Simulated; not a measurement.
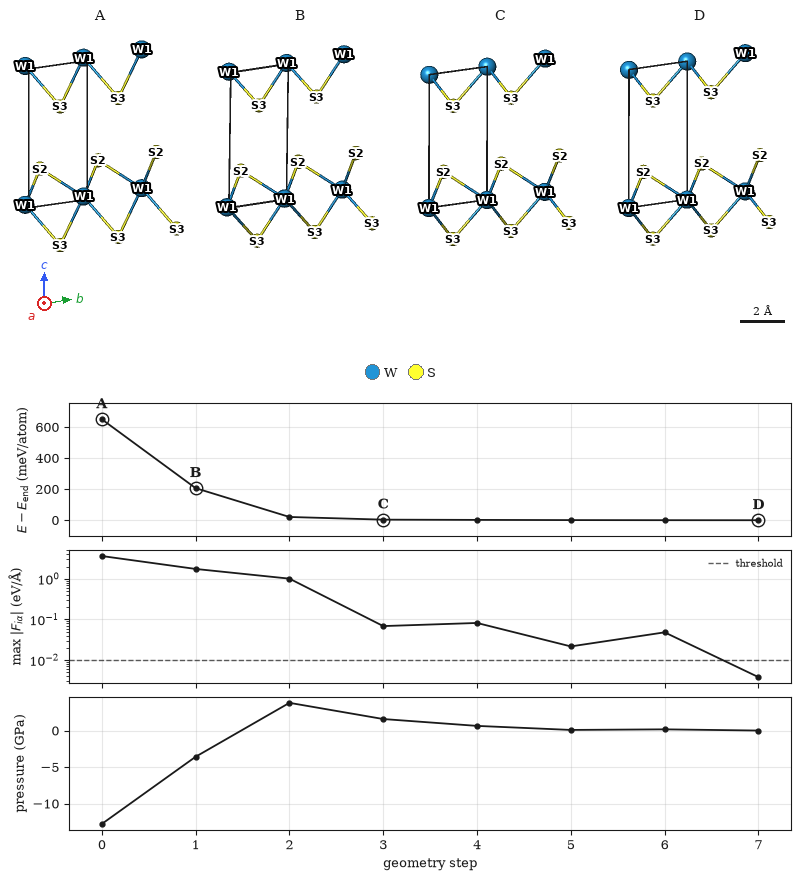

Frames of a relaxation of a crystal of WS₂ (set up in P1), marked on the history of the run. Style: ball-and-stick. Shown: the cell of the calculation, reduced to other axes, repeated 1 × 2 × 1 with one cell outlined, along the a axis. Lengths and directions refer to the drawn axes.

Method: DFT PBEsol, scalar-relativistic, plane waves, PAW. (plane-wave cutoff 420 eV; k-point mesh 12 × 12 × 12; occupations gaussian; smearing width 0.05 eV; no spin polarisation; cell and atoms relaxed; force threshold 0.01 eV/Å; at most 80 steps)

Describe the path.

Answer. The run was cut off at its time limit before the relaxation converged, so the last structure is only a point on the way. Over 7 geometry steps the energy falls by 650 meV per atom. The largest force component goes from 3.6 to 0.0038 eV/Å. Pressure: −12.77 GPa at the start and 0.02 GPa at the end. The atom that moves furthest relative to the cell is S3 (0.49 Å roughly along [2 −2 1]). Largest moves by element: S 0.49 Å, W 0.25 Å. The volume changes by −0.5 %, with a = b unchanged at 3.148 Å, c 6.625 → 6.596 Å (−0.4 %), α 76.3° → 76.1°. Among the contacts that change: W1–S3 3.126 → 2.400 Å, W1–S3 (another image) 2.766 → 2.400 Å, W1–S3 (another image) 2.523 → 2.399 Å. New near contacts form: W1–S3 (3.13 → 2.40 Å). Among the angles between lasting bonds that change: S2–W1–S3 97.0° → 81.5°, S2–W1–S3 149.1° → 135.5°, S2–W1–S3 146.5° → 135.5°. The space group (tolerance 0.01 Å) goes from P1 (No. 1) to R3m (No. 160). The run took 7.9 min on 1 thread of Intel(R) Xeon(R) Platinum 8488C (Sapphire Rapids), on a shared host, peak memory 1.2 GiB. From step 0 to 1: S3 moves most (0.19 Å), volume −4.3 %, energy −444 meV per atom. From step 1 to 3: S3 moves most (0.29 Å), volume −0.8 %, energy −203 meV per atom. From step 3 to 7: S atoms move most (0.07 Å), volume +4.9 %, energy −3.7 meV per atom.

| step | E − E(0), meV/atom | largest force component, eV/Å | pressure, GPa | volume, Å³/atom |
| --- | --- | --- | --- | --- |
| 0 | 0.00 | 3.6457 | -12.77 | 18.220 |
| 1 | -443.61 | 1.7532 | -3.57 | 17.428 |
| 2 | -629.21 | 1.0120 | 3.81 | 17.164 |
| 3 | -646.45 | 0.0688 | 1.59 | 17.289 |
| 4 | -648.09 | 0.0821 | 0.66 | 17.470 |
| 5 | -649.26 | 0.0217 | 0.10 | 17.722 |
| 6 | -649.88 | 0.0483 | 0.18 | 17.952 |
| 7 | -650.16 | 0.0038 | 0.02 | 18.130 |

Limits of the set-up: without a dispersion correction the spacing of layers or molecules that only dispersion holds together is unreliable.
